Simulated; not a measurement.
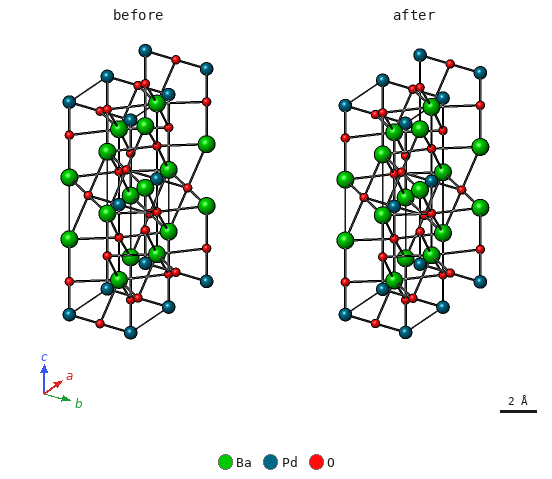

The structure of crystalline Ba2PdO3 (built on the measured structure type) before (left) and after (right) a relaxation, at one scale.

Style: ball-and-stick. Shown: the conventional cell (2 times the calculation's cell), repeated 2 × 1 × 1 with one cell outlined, from a free direction. Lengths and directions refer to the drawn axes.

All numbers below come from DFT, PBEsol, plane waves, PAW.

Input file:
```yaml
crystal:
  lattice:
    - [-1.937056264, 2.0669062633, 6.6846154516]
    - [1.937056264, -2.0669062633, 6.6846154516]
    - [1.937056264, 2.0669062633, -6.6846154516]
  atoms:
    - { symbol: Ba, position: [0.6454185464, 0.6454185464, 0.0] }
    - { symbol: Ba, position: [0.3545814536, 0.3545814536, 0.0] }
    - { symbol: Pd, position: [0.0, 0.0, 0.0] }
    - { symbol: O, position: [0.5, 0.0, 0.5] }
    - { symbol: O, position: [0.8447757322, 0.8447757322, 0.0] }
    - { symbol: O, position: [0.1552242678, 0.1552242678, 0.0] }
kpoints:
  mp_grid: { grid: [8, 8, 8] }
hamiltonian:
  xc: pbesol
scf:
  occupations: { method: fermi_dirac, width: 0.02 }
relax:
  f_tol: 0.005
  cell: {}
output:
  write_density: true
  write_potential: true
  elf: true
  volumetric_format: npy
```

Command:
```bash
dft run input.yaml --threads 2 --pin off --max-ram 29491MiB --backend cpu --events-out ev --progress --plain --runs-dir out
```

Summarise the run.

Answer. After 4 accepted moves (7 points after the start) the energy has fallen by 81.0 meV per cell of the calculation. Largest force component: 0.22 eV/Å at the start, under 0.0001 eV/Å at the end. Pressure: −4.76 GPa at the start and −0.01 GPa at the end. The line search rejected the trial step at point 1 of the run, counted from 0. At 2 points the geometry stayed and the basis and grid were re-selected for the new cell (energy shift of 9.6 meV per cell of the calculation at most each time). The atoms keep their places relative to the cell (all moves are under 0.005 Å). Cell: a 3.874 → 3.811 Å (−1.6 %), b 4.134 → 4.065 Å (−1.7 %), c 13.369 → 13.151 Å (−1.6 %). Volume −4.9 %. Some distances before and after: Ba1–Pd3 3.436 → 3.380 Å, Ba1–O6 2.836 → 2.789 Å, Ba1–O5 2.665 → 2.620 Å, Ba1–O4 2.744 → 2.701 Å. The space group stays Immm (No. 71).

The PBEsol relaxation behind this (6 atoms in its input) took 89 s of wall time on 2 threads of AMD EPYC 7R13 (Zen 3). The host was shared, so the time is rough. The program was a development build.
